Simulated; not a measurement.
A series of calculations on NbRh

**1. Relaxation**

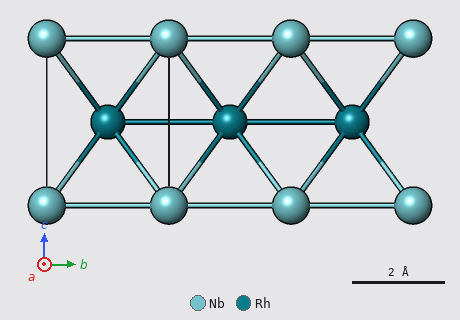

This is the input geometry for a relaxation of solid NbRh (set up in P4/mmm). The picture is a ball-and-stick view of the cell of the calculation, repeated 1 × 3 × 1 with one cell outlined, seen along the a axis.

Case: relaxed at 50 GPa.

The calculation used an electronic-structure code, DFT PBEsol, scalar-relativistic, plane waves, PAW.

Input file:
```yaml
crystal:
  lattice:
    - [2.6791485681, 0.0, 0.0]
    - [0.0, 2.6791485681, 0.0]
    - [0.0, 0.0, 3.6629404811]
  atoms:
    - { symbol: Nb, position: [0.0, 0.0, 0.0] }
    - { symbol: Rh, position: [0.5, 0.5, 0.5] }
basis:
  ecutwfc: 420
kpoints:
  mp_grid: { grid: [16, 16, 12] }
hamiltonian:
  xc: pbesol
scf:
  occupations: { method: gaussian, width: 0.1 }
output:
  forces: true
  stress: true
  eigenvalues: true
relax:
  adjacent_minimum: "off"
  f_tol: 0.008
  max_steps: 50
  cell: { stress_tol: 0.08, p_target: 50.0 }
```

### Predict the outcome.

The atoms keep their places relative to the cell (all moves are under 0.005 Å). Cell: a = b 2.679 → 2.676 Å (−0.1 %), c 3.663 → 3.684 Å (+0.6 %). Volume +0.4 %. Some distances before and after: Nb1–Rh2 2.635 → 2.641 Å. The space group stays P4/mmm (No. 123). The energy falls by 15.2 meV per atom in 2 accepted moves (4 points after the start). With the target pressure of 50 GPa, the enthalpy E + pV changes by −0.6 meV per atom. All forces vanish by symmetry, so only the cell relaxes. The pressure goes from 51.78 to 50.03 GPa. The line search rejected the trial step at point 1 of the run, counted from 0. At 1 point the geometry stayed and the basis and grid were re-selected for the new cell (energy shift of less than 0.05 meV per atom at most each time).

**2. Relaxation**

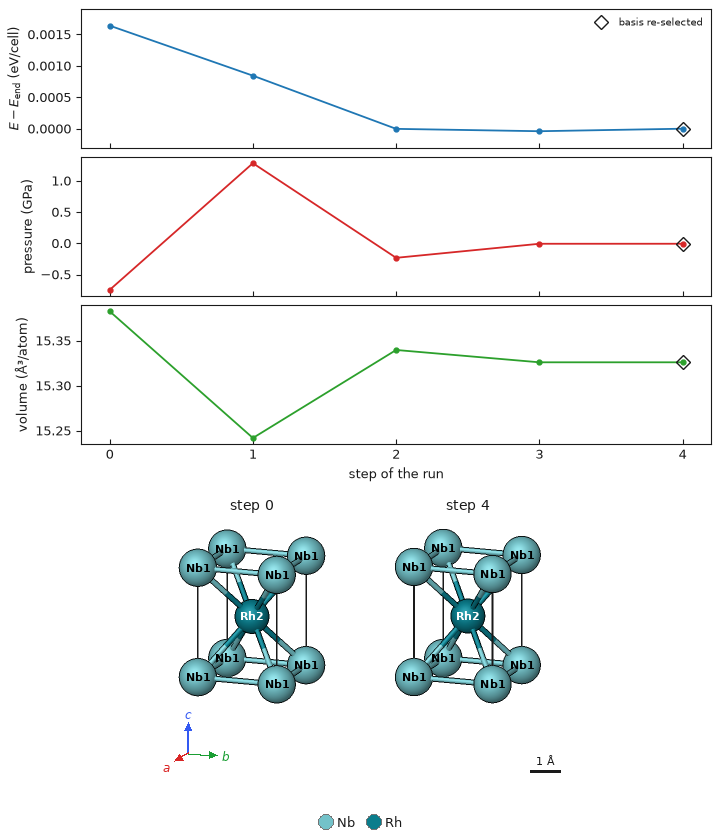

First and last geometry of a relaxation of solid NbRh (set up in P4/mmm), with the history of the run. Style: ball-and-stick. Shown: the cell of the calculation, slightly off an axis.

Theory: DFT PBEsol, scalar-relativistic, plane waves, PAW. Settings: plane-wave cutoff 420 eV; k-point mesh 14 × 14 × 12; occupations gaussian; smearing width 0.1 eV; no spin polarisation; cell and atoms relaxed; force threshold 0.005 eV/Å; at most 80 steps.

> What do the curves and the structures tell?

It converged. The energy falls by 1.6 meV per cell of the calculation in 3 accepted moves (4 points after the start). All forces vanish by symmetry, so only the cell relaxes. The pressure goes from −0.75 to −0.01 GPa. The SCF was repeated once at an unchanged geometry on a basis and grid sized afresh for the cell, which shifted the energy by less than 0.05 meV per cell of the calculation at most. No atom moves by more than 0.005 Å relative to the cell. Cell: a = b 2.842 → 2.827 Å (−0.5 %), c 3.809 → 3.834 Å (+0.7 %). Volume −0.4 %. Among the contacts that change: Nb1–Nb1 2.842 → 2.827 Å, Rh2–Rh2 2.842 → 2.827 Å. The space group stays P4/mmm (No. 123). The run took of the order of 40 core-seconds on a shared host.

| step | E − E(0), meV/atom | pressure, GPa | volume, Å³/atom | note |
| --- | --- | --- | --- | --- |
| 0 | 0.00 | -0.75 | 15.383 |  |
| 1 | -0.40 | 1.28 | 15.242 |  |
| 2 | -0.82 | -0.23 | 15.340 |  |
| 3 | -0.84 | -0.01 | 15.326 |  |
| 4 | -0.82 | -0.01 | 15.326 | same geometry, new basis |

**3. A change**

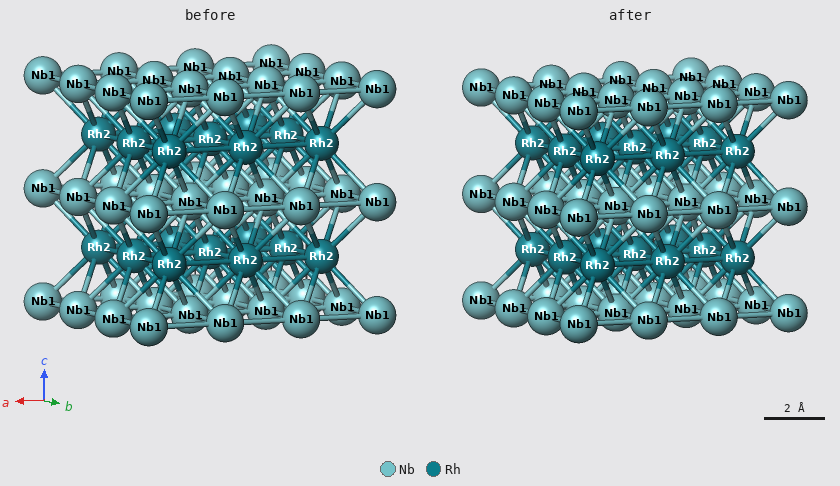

Left: a crystal of NbRh (set up in P4/mmm). Right: the same structure after one change, at the same scale. The picture is a ball-and-stick view of the cell of the calculation, repeated 3 × 3 × 2 with one cell outlined, seen from a free direction.

Computed with DFT PBEsol, scalar-relativistic, plane waves, PAW. Set-up: plane-wave cutoff 420 eV; occupations gaussian; smearing width 0.1 eV; no spin polarisation. The k-mesh is chosen for each cell (14×14×12, 16×16×12).

The crystal is put under a hydrostatic pressure of 90 GPa. Cell and atoms are relaxed at that pressure.

What does the change do?

It costs 716 meV per atom. (The two runs use different k-meshes.) Pressure: 0.0 GPa before, 90.0 GPa after. Cell: a = b 2.827 → 2.599 Å (−8.1 %), c 3.834 → 3.612 Å (−5.8 %). Volume −20.4 %. No atom moves by more than 0.005 Å relative to the cell. Some distances before and after: Nb–Nb 2.827 → 2.599 Å, Rh–Rh 2.827 → 2.599 Å, Nb–Rh 2.770 → 2.577 Å. The space group stays P4/mmm (No. 123).

**4. Series**

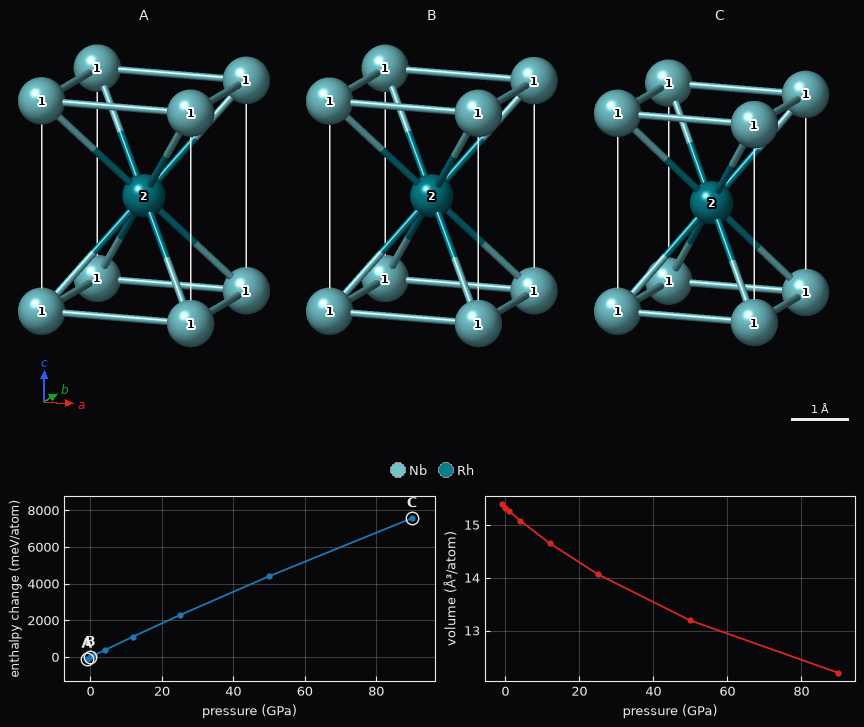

Members of a series of calculations on solid NbRh (set up in P4/mmm), marked on the first curve. The picture is a ball-and-stick view of the cell of the calculation, seen slightly off an axis.

Level of theory: DFT PBEsol, scalar-relativistic, plane waves, PAW. (plane-wave cutoff 420 eV; occupations gaussian; smearing width 0.1 eV; no spin polarisation) The k-mesh is chosen for each cell (14×14×12, 16×16×12).

How does the crystal respond to pressure?

Answer. The structure is relaxed at several pressures. A (pressure −1.0 GPa): enthalpy change −95.8 meV/atom, volume 15.39 Å³ per atom. B (pressure 0.0 GPa): enthalpy change 0.0 meV/atom, volume 15.33 Å³ per atom. C (pressure 90.0 GPa): enthalpy change 7570 meV/atom, volume 12.20 Å³ per atom. The rest compares A with C. Cell: a = b 2.832 → 2.599 Å (−8.2 %), c 3.838 → 3.612 Å (−5.9 %). Volume −20.7 %. Some distances before and after: Nb–Nb 2.832 → 2.599 Å, Rh–Rh 2.832 → 2.599 Å, Nb–Rh 2.774 → 2.577 Å.
